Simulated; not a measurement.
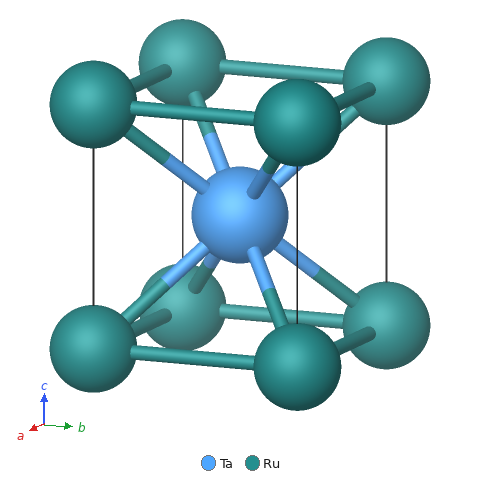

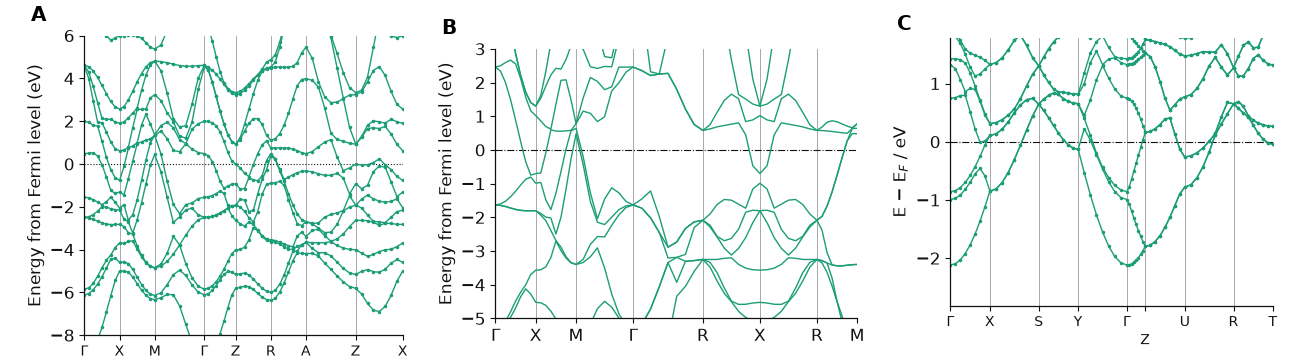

The first picture shows a structure, the second three computed band structures of different materials (energies from the Fermi level, put mid-gap where there is a gap). The structure was calculated with DFT, r2SCAN, all-electron PAW with datasets made for the crystal, scalar-relativistic, no spin polarisation.

### Which plot belongs to the structure shown?

A. The structure is TaRu, space group P4/mmm, 2 atoms in the cell, and the calculation gives a metal. The others: B is HfOs, space group Pm-3m (No. 221), 2 atoms in the cell (PBE, metal); C is Rb, space group Pnma, 4 atoms in the cell (PBE, metal).

Run times: 3 timed runs behind this (inputs of 2 to 4 atoms) needed 17 to 62 s of wall time each, on one thread (processor not recorded). The program was a development build.
